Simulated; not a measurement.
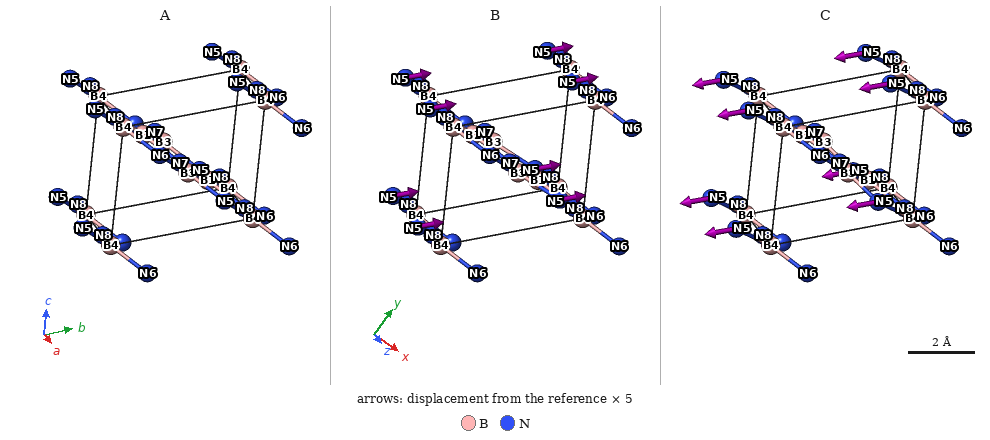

Energy scan for solid BN (Fmm2), in which N5 (one in each cell of 8 atoms) is moved along Cartesian [1 1 0], all else fixed. A ball-and-stick model of the cell of the calculation, seen slightly off an axis. Purple arrows: displacements from the reference.

Level of theory: DFT PBE+D3(BJ), scalar-relativistic, plane waves, PAW. Set-up: plane-wave cutoff 420 eV; k-point mesh 6 × 6 × 6; occupations gaussian; smearing width 0.05 eV; no spin polarisation. Energies (free energies at the smearing named) are counted from the relaxed crystal.

> Rank the frames from lowest to highest energy.

Lowest first: A (the displacement 0.00 Å, 0 meV/cell), B (the displacement 0.1667 Å, 426 meV/cell), C (the displacement −0.20 Å, 611 meV/cell). Over the whole scan: of the computed points the lowest is at the displacement 0.00 Å, 0 meV/cell. The curvature at zero is about 31 eV/Å². The well is symmetric. At the highest point the shortest interatomic distance is 1.33 Å, against 1.45 Å in the reference. The distortion takes the space group from Fmm2 to P1.

Time and hardware: 7 of the runs behind this (PBE+D3(BJ) single point; inputs of 8 atoms) took 10 to 18 s of wall time each (median 15 s), on one thread of Intel Xeon Platinum 8259CL (Skylake/Cascade Lake). The hosts were shared, so the times are rough. The program was a development build.
